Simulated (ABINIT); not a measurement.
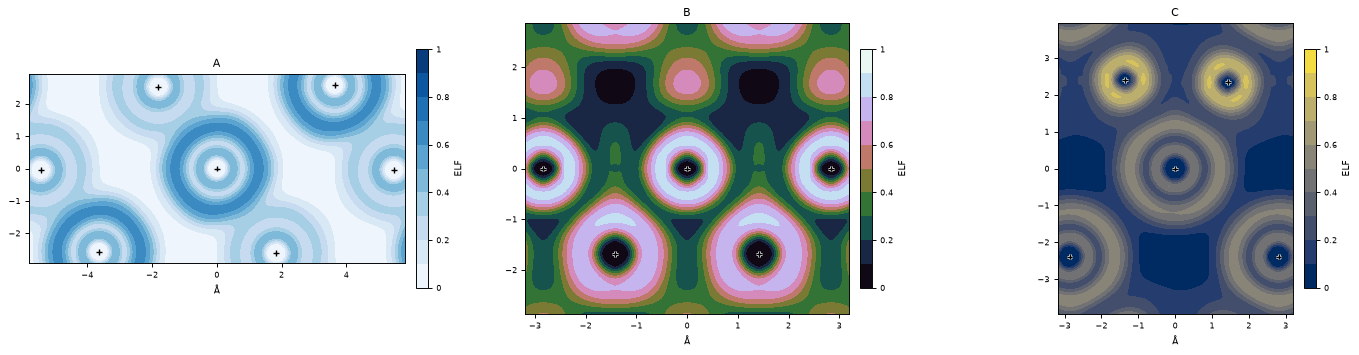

The electron localisation function of 3 systems, each on a plane through atoms (crosses mark nuclei in the plane).

Theory: Kohn-Sham DFT of a periodic cell, PBEsol, PseudoDojo NC SR PBEsol v0.4.1 standard (ABINIT 10.8.3).

System 1: TePd, the (110) plane of the conventional cell. Space group P1; not relaxed (largest force 0.4 eV/Å).

```
CELL_PARAMETERS angstrom
4.15210 0.00000 0.00000
-2.07605 3.59582 0.00000
0.00000 0.00000 5.67190
ATOMIC_POSITIONS crystal
Te 0.66944 0.33728 0.74893
Te 0.33547 0.66746 0.24351
Pd 0.01529 0.01172 0.50876
Pd 0.98641 0.00465 0.00052
```

System 2: WC, the (110) plane of the conventional cell. Space group P-6m2; computed pressure about −3 GPa in this cell.

```
W C
1.0
     2.90650    0.00000    0.00000
    -1.45325    2.51710    0.00000
     0.00000    0.00000    2.83660
W C
1 1
Direct
  0.00000 0.00000 0.00000
  0.66667 0.33333 0.50000
```

System 3: SnTe, the (111) plane of the standardised cell. Space group P1.

```
CELL_PARAMETERS angstrom
-3.15085 6.30170 -3.15085
-3.15085 0.00000 3.15085
3.15085 0.00000 3.15085
ATOMIC_POSITIONS crystal
Te 0.51041 0.00000 0.51045
Te 0.01041 0.50000 0.51045
Sn 0.00229 0.00130 0.99023
Sn 0.50229 0.50130 0.99023
```

> Which map belongs to which system?

Panel A is system 3, SnTe: the plane holds Te and Sn. Sn–Te (3.11 Å): the ELF peaks at about 0.65 in the valence shell of Te, 1.2 Å from its nucleus, and is about 0.50 at the midpoint. Panel B is system 2, WC: the plane holds W and C. W–C (2.20 Å): the ELF peaks at about 0.80 in the valence shell of C, 0.7 Å from its nucleus, and is about 0.30 at the midpoint. Panel C is system 1, TePd: the plane holds Te and Pd. Te–Pd (2.74 Å): the ELF is about 0.40 at the midpoint and 0.25 at its lowest between the atoms: no shared electron pair shows on this line.

Time and hardware: 3 timed runs behind this (PBEsol single point; inputs of 2 to 4 atoms) took 1.8 to 11 min of wall time each, on 1 to 4 threads or MPI ranks of Arm Neoverse V1 or Intel Xeon at 2.5 GHz (Skylake/Cascade Lake). Launch command of the longest: `abinit run.abi > log 2>&1`. The hosts were shared with other jobs, which can slow a run.
